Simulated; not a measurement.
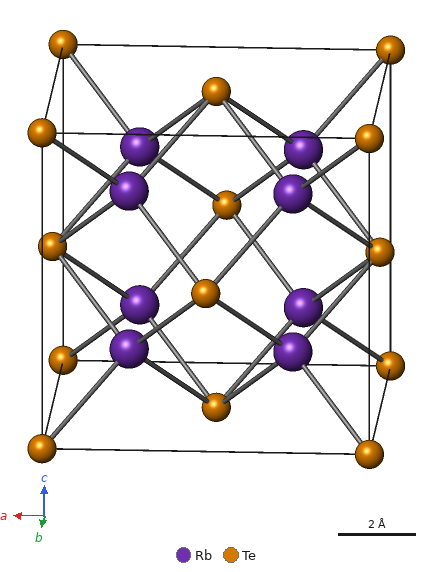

This is the input geometry for a relaxation of solid Rb2Te (set up in Fm-3m). The picture is a ball-and-stick view of the conventional cell (4 times the calculation's cell), seen from a free direction. Lengths and directions refer to the drawn axes.

Theory: DFT PBE, scalar-relativistic, plane waves, PAW.

Input file:
```yaml
crystal:
  lattice:
    - [0.0, 4.28110456, 4.28110456]
    - [4.28110456, 0.0, 4.28110456]
    - [4.28110456, 4.28110456, 0.0]
  atoms:
    - { symbol: Rb, position: [0.25, 0.25, 0.25] }
    - { symbol: Rb, position: [0.75, 0.75, 0.75] }
    - { symbol: Te, position: [0.0, 0.0, 0.0] }
basis:
  ecutwfc: 420
kpoints:
  mp_grid: { grid: [6, 6, 6] }
hamiltonian:
  xc: pbe
scf:
  occupations: { method: gaussian, width: 0.02 }
output:
  forces: true
  stress: true
  eigenvalues: true
  write_density: true
  write_potential: true
  elf: true
  volumetric_format: npy
relax:
  adjacent_minimum: "off"
  f_tol: 0.01
  max_steps: 80
  cell: { stress_tol: 0.05 }
```

Run as
```bash
dft run input.yaml --threads 1 --pin off --max-ram 2048MiB --backend cpu --events-out ev --progress --plain --runs-dir out
```

> Where does the relaxation end?

The energy falls by 1.1 meV per cell of the calculation in 2 accepted moves (3 points after the start). All forces vanish by symmetry, so only the cell relaxes. The pressure goes from 0.16 to 0.00 GPa. The SCF was repeated once at an unchanged geometry on a basis and grid sized afresh for the cell, which shifted the energy by 0.1 meV per cell of the calculation at most. The atoms keep their places relative to the cell (all moves are under 0.005 Å). The volume changes by +1.4 %, with a = b = c 8.562 → 8.602 Å (+0.5 %). Among the contacts that change: Rb1–Te3 3.708 → 3.725 Å. The space group stays Fm-3m (No. 225). The run took 17 s on 1 thread of Intel(R) Xeon(R) Platinum 8488C (Sapphire Rapids), with other jobs on the host, peak memory 0.48 GiB.

History of the run:

| step | E − E(0), meV/atom | pressure, GPa | volume, Å³/atom | note |
| --- | --- | --- | --- | --- |
| 0 | 0.00 | 0.16 | 52.309 |  |
| 1 | -0.23 | 0.10 | 52.599 |  |
| 2 | -0.35 | 0.00 | 53.035 |  |
| 3 | -0.38 | 0.00 | 53.035 | same geometry, new basis |
